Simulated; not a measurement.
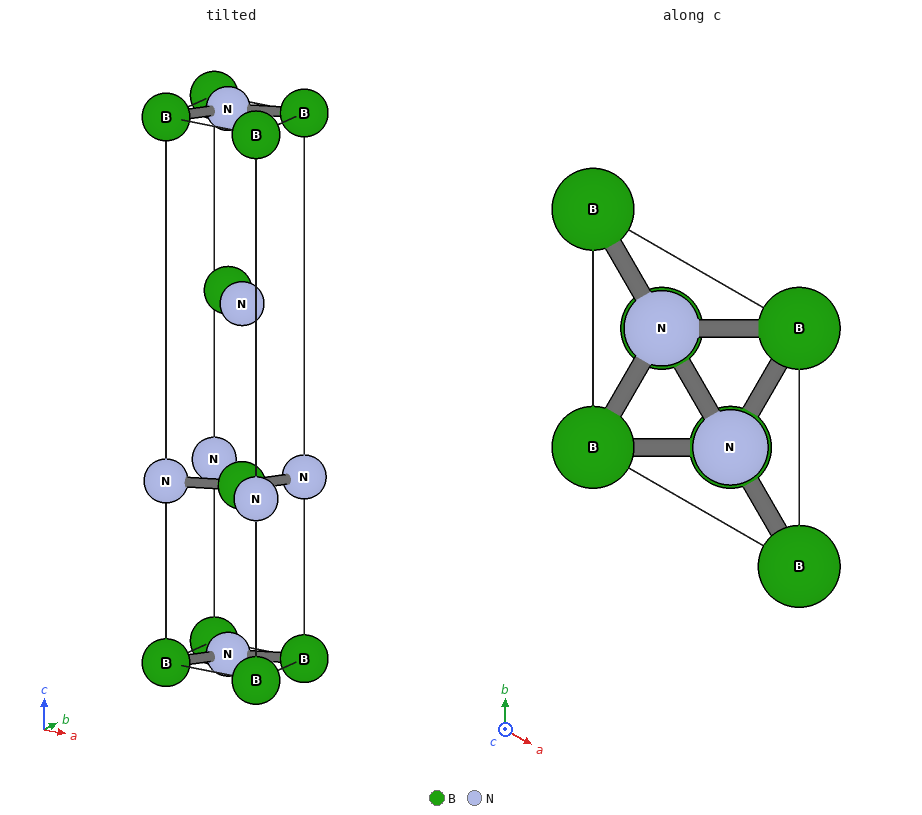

Ball-and-stick drawing of the structure, looking slightly off an axis and along the c axis. Thin lines show the conventional unit cell, with boundary atoms drawn in all their periodic places.

Cell dimensions are a = 2.51 Å, b = 2.51 Å, c = 9.88 Å, α = 90.00°, β = 90.00°, γ = 120.00°.

Pairs joined by sticks: B–N up to 1.80 Å (cut-off distances).

Question: Determine the stoichiometry.

Answer: BN. The cell holds 3 B, 3 N, counting shared atoms by their share.

Question: Lattice type?

Answer: Rhombohedral (trigonal R) lattice; the crystal system is trigonal.

Question: Space group?

Answer: R3m (No. 160), with B on 3a and N on 3a.

Question: What is the coordination of N?

Answer: Each N has three B in a trigonal planar arrangement at about 1.4 Å.

Question: What does the coordination shell of B look like?

Answer: Each B has three N in a trigonal planar arrangement at about 1.4 Å.

Question: How do the bonded atoms link up through the crystal?

Answer: The contacts within bonding distance build BN layers parallel to (001).

It goes back to a structure listed in the Materials Project. Earlier steps of the study, as a rule a relaxation of our own, may have changed the cell and positions, so they can lie some per cent off the listed ones. A calculation with the program used it as input.

Time and hardware: a run of the PBE+D3(BJ) single point behind this (48 atoms in its input) took 2.3 s of wall time on 4 threads of Arm Neoverse V1, with a peak memory of 0.51 GiB. Command: `dft run input.yaml --threads 4 --pin off --max-ram 8192MiB --backend cpu --events-out ev --progress --plain --runs-dir out`. The host was shared, and the program was a development build.
